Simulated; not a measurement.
**A series of single points on RbPbCl3**

System: RbPbCl3 (Pm-3m, 5 atoms in the cell).
Method: Kohn-Sham DFT of a periodic cell, PBE, built-in PAW, no spin polarisation.

The 5 runs differ only in the geometry, by an even scaling of the cell at fixed fractional positions. The structure derives from a Materials Project entry.

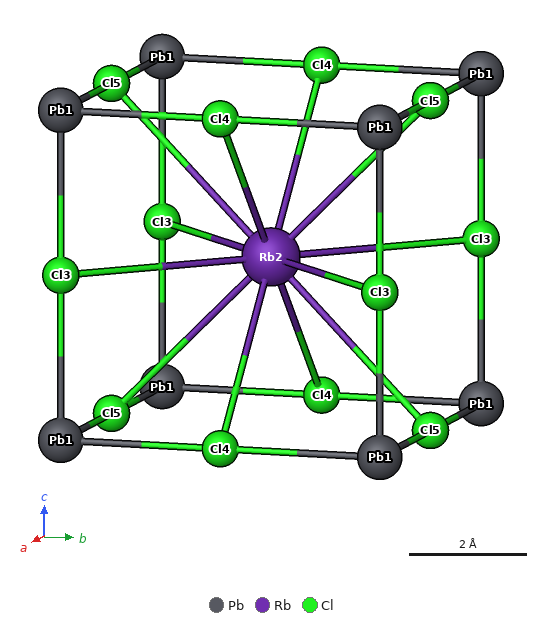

Figure 1. The structure of run 3 (ball-and-stick view of the cell of the calculation, seen slightly off an axis; atoms are numbered from 1 in the order of the input).

## Input of run 3
```yaml
crystal:
  lattice:
    - [5.7609782701, 0.0, 0.0]
    - [0.0, 5.7609782701, 0.0]
    - [0.0, 0.0, 5.7609782701]
  atoms:
    - { symbol: Pb, position: [0.0, 0.0, 0.0] }
    - { symbol: Rb, position: [0.5, 0.5, 0.5] }
    - { symbol: Cl, position: [0.0, 0.0, 0.5] }
    - { symbol: Cl, position: [0.0, 0.5, 0.0] }
    - { symbol: Cl, position: [0.5, 0.0, 0.0] }
hamiltonian:
  xc: pbe
  pseudopotentials: { kind: paw }
kpoints:
  mp_grid: { grid: [5, 5, 5] }
scf:
  occupations: { method: fermi_dirac, width: 0.05 }
output:
  forces: true
  stress: true
  eigenvalues: true
```

Command:
```bash
dft run input.yaml --threads 2 --pin off --max-ram 5120MiB --backend cpu --events-out ev --progress --plain --runs-dir out
```

Lattice vectors (Å) and fractional positions of run 3:
```
   5.760978    0.000000    0.000000
   0.000000    5.760978    0.000000
   0.000000    0.000000    5.760978
Pb  0.000000  0.000000  0.000000
Rb  0.500000  0.500000  0.500000
Cl  0.000000  0.000000  0.500000
Cl  0.000000  0.500000  0.000000
Cl  0.500000  0.000000  0.000000
```

Run 4 differs from it as follows:
```diff
-    - [5.7609782701, 0.0, 0.0]
-    - [0.0, 5.7609782701, 0.0]
-    - [0.0, 0.0, 5.7609782701]
+    - [5.7983882682, 0.0, 0.0]
+    - [0.0, 5.7983882682, 0.0]
+    - [0.0, 0.0, 5.7983882682]
```

## Results, with one run withheld

| run | volume per atom (Å³) | free energy per atom, from the lowest run given (meV) | pressure (GPa) | gap on the mesh (eV) |
| --- | --- | --- | --- | --- |
| 1 | 35.241 | 5.93 | 1.34 | 2.99 |
| 2 | 35.991 | 0.99 | 0.78 | 3.03 |
| 3 | 38.240 | 0.00 | −0.56 | 3.14 |
| 4 | 38.990 | ? | ? | ? |
| 5 | 39.740 | 8.55 | −1.24 | 3.19 |

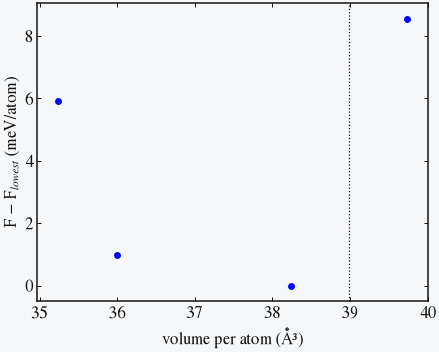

Figure 2. Free energy per atom of the runs given; the dotted line marks run 4.

Estimate the energy of run 4 from the others.

A quadratic polynomial in V^(−2/3) (the Birch–Murnaghan form), fitted to the 4 runs given, misses them by at most 0.03 meV per atom. With x = V^(−2/3) − 0.08969 Å⁻², it reads F = −1.8561 − 34.329 x + 7.0532e+05 x² (meV per atom). At run 4 it gives 3.46 meV per atom, and the run itself gives 3.48. The slope of the fit gives a pressure −dF/dV of −0.92 GPa there, and the run prints −0.92 GPa. The fit has its minimum at 37.214 Å³ per atom, where V d²F/dV² gives 21.7 GPa: the bulk modulus at this level, since symmetry fixes the shape and the positions. The gap on the mesh goes, without turning, from 2.99 eV in run 1 to 3.19 eV in run 5; run 4 has 3.17 eV. These are gaps of this functional on this mesh, which can miss the band edges; they aren't the measured gap.

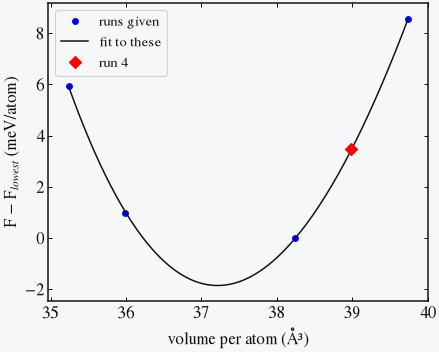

Figure 3. The fit and the withheld run.

## Output, shortened to warnings, some set-up lines, iterations and results (run 4)
```
Basis set: ecut = 420 eV, 3791 PW (Γ), exchange–correlation on 80×80×80 points (8 copies of the dense FFT grid, shifted against one another)
Symmetry: 48 space group operations
k-points: 10 of 125
Initial density: superposition of atomic densities (neutral atoms: chi_scale 0, normalization atom), corrected by the library's trained network
[...]
SCF iter   1: F=—  HF=-18419.614124 eV  |F-HF|=—  |Δ(HF+E_count)|=         —  Δρ=7.17e-4  dr2=6.94e-4  ethr=1.77e-3  ⟨swp⟩=6.9  Hψ=1339  notcnv=0
SCF iter   2: F=—  HF=-18419.613448 eV  |F-HF|=—  |Δ(HF+E_count)|=   6.76e-4  Δρ=2.78e-4  dr2=1.60e-4  ethr=1.58e-6  ⟨swp⟩=2.5  Hψ=613  notcnv=0  defer=7
SCF iter   3: F=—  HF=-18419.613559 eV  |F-HF|=—  |Δ(HF+E_count)|=   1.11e-4  Δρ=1.18e-4  dr2=2.36e-5  ethr=3.64e-7  ⟨swp⟩=2.0  Hψ=466  notcnv=0  defer=7
SCF iter   4: F=—  HF=-18419.613626 eV  |F-HF|=—  |Δ(HF+E_count)|=   6.70e-5  Δρ=4.37e-5  dr2=3.38e-6  ethr=5.35e-8  ⟨swp⟩=2.0  Hψ=389  notcnv=0  defer=7
SCF iter   5: F=—  HF=-18419.613631 eV  |F-HF|=—  |Δ(HF+E_count)|=   5.33e-6  Δρ=7.13e-6  dr2=1.85e-7  ethr=7.69e-9  ⟨swp⟩=2.0  Hψ=469  notcnv=0  defer=7
SCF iter   6: F=-18419.613631 eV  HF=-18419.613631 eV  |F-HF|=4.60e-9  |Δ(HF+E_count)|=   2.65e-7  Δρ=4.28e-6  dr2=3.09e-8  ethr=2.27e-10  ⟨swp⟩=9.3  Hψ=1265  notcnv=0
SCF 1 converged in 6 iterations: F = -18419.613631 eV  dr2 = 3.09e-8
SCF converged after 6 iterations
Free energy (F): -18419.613631 eV
Harris-Foulkes:  -18419.613631 eV  (|F-HF|=4.60e-9)
Internal energy: -18419.613631 eV  (E = F + TS)
E sigma→0 (E₀):  -18419.613631 eV
Fermi energy:    3.283573 eV
--- Per-component energies (eV) ---
  E_band       = -321.724923
  E_kinetic    = 958.984203
  E_local      = -3132.849157  (includes V_loc(G=0)·N_el)
  E_nonlocal   = 608.132897
  E_hartree    = 1117.538684
  E_xc         = -672.731532
  E_vxc        = -634.846216  (∫ρ·V_xc dr)
  E_paw        = -14997.874319  (= ΣΔE_a)
  E_vpaw       = -356.230812  (= ΣTr[D̂ρ^β])
  E_aug_tail   = 0.000316  (compensation charges beyond the density's cutoff)
  E_ewald      = -2300.814723
  E_smearing   = -0.000000  (= −TS)
  E_closure    = -0.000000  (closes the sum)
  Σ components = -18419.613631   (vs F -18419.613631, Δ=0.00e0)
--- Forces (eV/Å), atoms counted from 1 ---
  atom   1  Pb    -0.00000000     0.00000000     0.00000000
  atom   2  Rb     0.00000000     0.00000000     0.00000000
  atom   3  Cl     0.00000000     0.00000000    -0.00000000
  atom   4  Cl     0.00000000     0.00000000     0.00000000
  atom   5  Cl     0.00000000    -0.00000000    -0.00000000
  max |Σ_I F_I| component: 3.11e-30 eV/Å
--- Stress (GPa, compression-positive) ---
       -0.919366       0.000000       0.000000
        0.000000      -0.919366       0.000000
        0.000000       0.000000      -0.919366
  P = ⅓ Tr σ = -0.9194 GPa (-9.194 kbar)
```

Notes: Spin–orbit coupling is left out, which matters for Pb.

Time and hardware: 5 timed runs behind this (PBE single point; inputs of 5 atoms) took 1.3 to 1.5 s of wall time each (median 1.4 s), on 2 threads of AMD EPYC 7B13 (Zen 3). The hosts were shared, and the program was a development build.
